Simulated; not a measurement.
W: several calculations on one system

### Relaxation

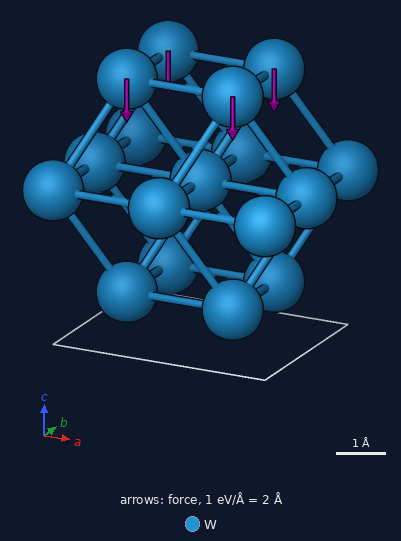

Starting geometry of a slab of composition W (cut from the Im-3m phase) with the computed forces as purple arrows. A ball-and-stick model of the cell of the calculation, outlined in the plane, without the vacuum, seen slightly off an axis.

Case: clean slab, lower planes held. The slab is the (1 1 0) face of W. 4 atoms are held fixed.

Computed with DFT PBE+D3(BJ), scalar-relativistic, plane waves, PAW.

Input file:
```yaml
crystal:
  lattice:
    - [5.4721979616, 0.0, 0.0]
    - [-1.8240659872, 5.1592377156, 0.0]
    - [0.0, 0.0, 20.4680309258]
  atoms:
    - { symbol: W, position: [0.25, 0.25, 0.3908534255] }
    - { symbol: W, position: [0.25, 0.75, 0.3908534255] }
    - { symbol: W, position: [0.75, 0.25, 0.3908534255] }
    - { symbol: W, position: [0.75, 0.75, 0.3908534255] }
    - { symbol: W, position: [0.5, 0.5, 0.5] }
    - { symbol: W, position: [0.5, 0.0, 0.5] }
    - { symbol: W, position: [0.0, 0.5, 0.5] }
    - { symbol: W, position: [0.0, 0.0, 0.5] }
    - { symbol: W, position: [0.75, 0.75, 0.6091465745] }
    - { symbol: W, position: [0.75, 0.25, 0.6091465745] }
    - { symbol: W, position: [0.25, 0.75, 0.6091465745] }
    - { symbol: W, position: [0.25, 0.25, 0.6091465745] }
basis:
  ecutwfc: 420
kpoints:
  mp_grid: { grid: [4, 4, 1] }
hamiltonian:
  xc: pbe
  dispersion: d3bj
scf:
  occupations: { method: gaussian, width: 0.1 }
output:
  forces: true
  eigenvalues: true
relax:
  adjacent_minimum: "off"
  f_tol: 0.03
  max_steps: 70
  constraints: [{ sites: [0, 1, 2, 3] }]
efield:
  axis: 3
  dipole_correction: true
  ramp_width: 0.04
```

Command:
```bash
dft run input.yaml --threads 4 --pin off --max-ram 10240MiB --backend cpu --events-out ev --progress --plain --runs-dir out
```

**Is this structure relaxed? If not, where do the atoms go?**

It isn't relaxed: the largest force vector, on W atoms, is 0.47 eV/Å. The atoms end up moving mostly along the starting forces (cosine between the two patterns 0.90). The largest moves, 0.098 Å, are those of W9, W10, W11 and W12. W9 goes along the normal (−c). The cell stays as it was. Near-neighbour distances that change, for instance: W1–W5 2.736 → 2.697 Å, W5–W10 3.159 → 3.125 Å, W1–W6 3.159 → 3.125 Å. After 1 accepted move (2 points after the start) the energy has fallen by 96.7 meV per cell of the calculation. The largest force component goes from 0.47 to 0.015 eV/Å. The line search rejected the trial step at point 1 of the run, counted from 0.

### Relaxation

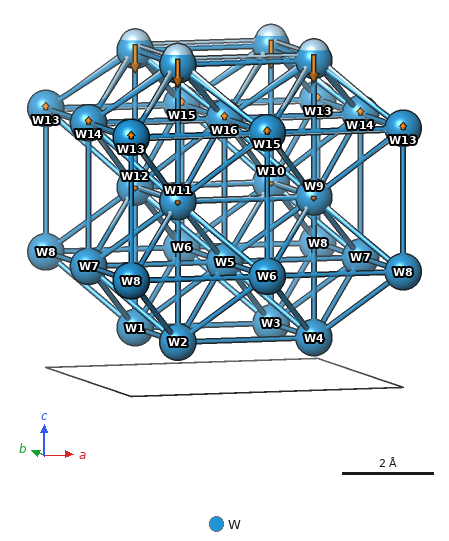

A constrained relaxation of a slab of composition W (cut from the Im-3m phase). The starting structure is drawn faded, the final one solid; orange arrows show the displacements, magnified 5 times.

Style: ball-and-stick. Shown: the cell of the calculation, outlined in the plane, without the vacuum, slightly off an axis.

Case: clean slab, lower planes held. The slab is the (1 0 0) face of W. 8 atoms are held fixed.

The calculation used DFT PBE+D3(BJ), scalar-relativistic, plane waves, PAW. (plane-wave cutoff 420 eV; k-point mesh 3 × 3 × 1; occupations gaussian; smearing width 0.1 eV; no spin polarisation; dipole correction; atoms relaxed in a fixed cell; force threshold 0.03 eV/Å; at most 70 steps)

Q: What did the optimiser do to the structure, and how much energy did it gain?

A: Over 3 accepted moves (5 points after the start) the energy falls by 0.486 eV per cell of the calculation. Largest force component left free by the constraints: 1.5 eV/Å at the start, 0.0043 eV/Å at the end. The line search rejected the trial step at point 1 of the run, counted from 0. 1 step only repeated the SCF at the same geometry. The largest moves, 0.13 Å, are those of W atoms. The lattice vectors keep their values. Among the contacts that change: W–W 3.159 → 3.052 Å, W–W 2.736 → 2.640 Å, W–W 3.159 → 3.198 Å, W–W 2.736 → 2.774 Å.

### Scan

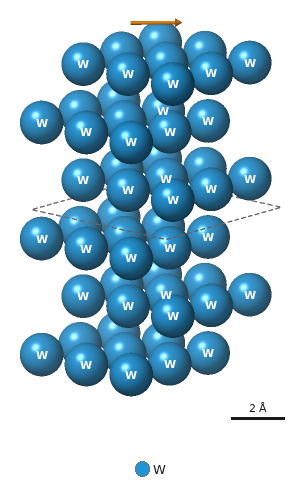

Energy scan for crystalline W (Im-3m), in which the crystal above a cut along the (0 1 1) plane of the conventional cell (between a plane of W below and one of W above, 2.26 Å apart) is slid rigidly by fractions of an in-plane lattice vector 3.19 Å long (a generalised stacking fault). One cut stands in each cell, which starts 9.0 Å high; nothing is relaxed, and the dashed outline marks the cut, the arrow on top the direction of slip. The picture shows the perfect crystal around the cut (dashed). The picture is a spheres-only view of the layers on both sides of the cut, seen from the side, nearly along the cut plane.

The calculation used an electronic-structure code, DFT PBE, scalar-relativistic, plane waves, PAW. Set-up: plane-wave cutoff 420 eV; k-point mesh 18 × 18 × 5; occupations gaussian; smearing width 0.15 eV; no spin polarisation. Energies (free energies at the smearing named) are counted from the cell as listed in its source, which wasn't relaxed.

Input
```yaml
crystal:
  lattice:
    - [-1.5973, 1.5973, -1.5973]
    - [-1.5973, -1.5973, 1.5973]
    - [0.0, 6.3892, 6.3892]
  atoms:
    - { symbol: W, position: [0.0, 0.0, 0.0] }
    - { symbol: W, position: [0.5, 0.5, 0.25] }
    - { symbol: W, position: [0.0, 0.0, 0.5] }
    - { symbol: W, position: [0.5, 0.5, 0.75] }
basis:
  ecutwfc: 420
kpoints:
  mp_grid: { grid: [18, 18, 5] }
hamiltonian:
  xc: pbe
scf:
  occupations: { method: gaussian, width: 0.15 }
output:
  forces: true
  stress: true
  eigenvalues: true
  write_density: true
  write_potential: true
  elf: true
  volumetric_format: npy
```

Command:
```bash
dft run input.yaml --threads 2 --pin off --max-ram 5120MiB --backend cpu --events-out ev --progress --plain --runs-dir out
```

Q: What energies does the calculation give (the slip: 0.00, 0.10, 0.20, 0.30, 0.40, 0.50, 0.60, 0.70, 0.80, 0.90, 1.00)?

A:
```tsv
slip (fraction of the lattice vector)	γ (mJ/m²)
0.00	0
0.10	334
0.20	1361
0.30	2938
0.40	4470
0.50	5072
0.60	4470
0.70	2938
0.80	1361
0.90	334
1.00	0
```

Points that are alike by symmetry were computed once.

The curve starts and ends at zero, since a full lattice vector restores the crystal. Its highest computed point is 5072 mJ/m² at slip 0.50, which the unstable stacking-fault energy of this rigid path equals or slightly exceeds. No local minimum shows among the points, so there is no metastable fault on this line. The path is symmetric about half-way. Relaxation across the fault would lower the values.

### Scan

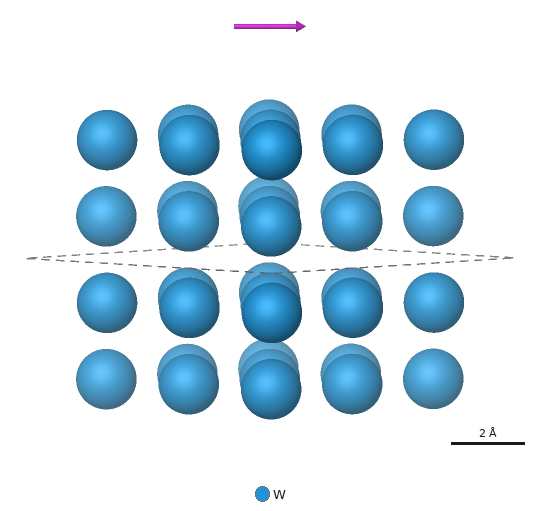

A scan of solid W (Im-3m): the crystal above a cut along the (0 1 1) plane of the conventional cell (between a plane of W below and one of W above, 2.26 Å apart) is slid rigidly by fractions of an in-plane lattice vector 4.52 Å long (a generalised stacking fault). One cut stands in each cell, which starts 9.0 Å high; nothing is relaxed, and the dashed outline marks the cut, the arrow on top the direction of slip. The picture shows the perfect crystal around the cut (dashed). Style: spheres-only. Shown: the layers on both sides of the cut, from the side, nearly along the cut plane.

These are results of an electronic-structure code, DFT PBE, scalar-relativistic, plane waves, PAW, not measurements. Settings: plane-wave cutoff 420 eV; k-point mesh 18 × 18 × 5; occupations gaussian; smearing width 0.15 eV; no spin polarisation. Energies (free energies at the smearing named) are counted from the cell as listed in its source, which wasn't relaxed.

Input file:

The input is the one shown above.

### What energies does the calculation give (the slip: 0.000, 0.083, 0.167, 0.250, 0.333, 0.417, 0.500, 0.583, 0.667, 0.750, 0.833, 0.917, 1.000)?

```
slip (fraction of the lattice vector)  γ (mJ/m²)
                                0.000          0
                                0.083        452
                                0.167       1233
                                0.250       1648
                                0.333       2630
                                0.417       4236
                                0.500       5068
                                0.583       4236
                                0.667       2630
                                0.750       1648
                                0.833       1233
                                0.917        452
                                1.000          0
```

Points that are alike by symmetry were computed once.

The curve starts and ends at zero, since a full lattice vector restores the crystal. Its highest computed point is 5068 mJ/m² at slip 0.50, which the unstable stacking-fault energy of this rigid path equals or slightly exceeds. No local minimum shows among the points, so there is no metastable fault on this line. The path is symmetric about half-way. Relaxation across the fault would lower the values.

Wall-clock times, where recorded: PBE single point (12 runs, 4 atoms), 17 to 31 s each on 2 threads; PBE+D3(BJ) relaxation (2 runs, 12 to 20 atoms), 21 to 74 s each on 4 threads. They ran on various Arm Neoverse and Intel Xeon processors. The times give a sense of scale, and aren't a controlled comparison. The hosts were shared, so the times are rough. The program was a development build.
